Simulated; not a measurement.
System: CaF₂, space group Fm-3m (No. 225).

Structure:
```
CELL_PARAMETERS angstrom
5.42076 0.00000 0.00000
0.00000 -5.42076 0.00000
0.00000 0.00000 -5.42076
ATOMIC_POSITIONS crystal
Ca 0.00000 0.00000 0.00000
Ca 0.50000 0.50000 0.00000
Ca 0.50000 0.00000 0.50000
Ca 0.00000 0.50000 0.50000
F 0.25000 0.25000 0.25000
F 0.75000 0.75000 0.25000
F 0.75000 0.25000 0.75000
F 0.25000 0.75000 0.75000
F 0.75000 0.75000 0.75000
F 0.25000 0.25000 0.75000
F 0.25000 0.75000 0.25000
F 0.75000 0.25000 0.25000
```

Calculation: one atom of a crystal moved along a line, all else fixed, by plane-wave density functional theory with PAW datasets, free energies less that of the undisturbed cell, pressure positive in compression; scalar-relativistic. Level: PBEsol, no spin polarisation.

wave cutoff 420 eV; k mesh 4×4×4; occupations Gaussian; smearing width 0.05 eV; k shift (0, 0, 0) (mesh steps); start relaxed; moved atom 5; direction (0, 0, 1) (Cartesian unit vector).

The points at displacement −0.3, 0.15 and 0.45 follow from computed ones by symmetry.

Predict the energy change, force along the direction (sum over moved atoms) and pressure against displacement. The displacement takes the values −0.450, −0.300, −0.150, 0.000, 0.075, 0.150, 0.225, 0.300, 0.375, 0.450 Å.

The energy rises on both sides of the starting structure, which is therefore the lowest of these points. The energy change is 0.5435 eV/cell at displacement −0.450 Å and 0.5435 eV/cell at 0.450 Å; the lowest computed point is at displacement 0.000 Å (0.0000 eV/cell). The force along the direction (sum over moved atoms) falls from 2.59 eV/Å at displacement −0.450 Å to −2.59 eV/Å at 0.450 Å, and changes sign near 0.00 Å. The pressure goes from 1.465 GPa at displacement −0.450 Å to 1.465 GPa at 0.450 Å, not monotonically, with a low of −0.014 GPa at 0.000 Å.

```tsv
displacement (Å)	energy change (eV/cell)	force along the direction (sum over moved atoms) (eV/Å)	pressure (GPa)
-0.450	0.5435	2.59	1.465
-0.300	0.2322	1.60	0.636
-0.150	0.0567	0.76	0.148
0.000	0.0000	0.00	-0.014
0.075	0.0141	-0.38	0.027
0.150	0.0567	-0.76	0.148
0.225	0.1289	-1.17	0.350
0.300	0.2322	-1.60	0.636
0.375	0.3692	-2.07	1.007
0.450	0.5435	-2.59	1.465
```

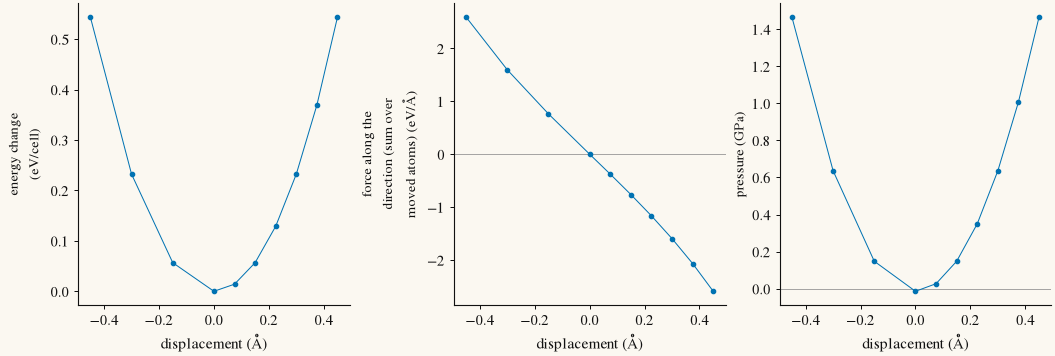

Cost: 7 of the runs behind this (PBEsol single point; inputs of 12 atoms) took 1.9 to 5.6 s of wall time each (median 4.3 s), on one thread of AMD EPYC 9R45 (Zen 5). Launch command: `dft run input.yaml --threads 1 --pin off --max-ram 2560MiB --backend cpu --events-out ev --progress --plain --runs-dir out`. The hosts were shared with other jobs. The program was a development build.
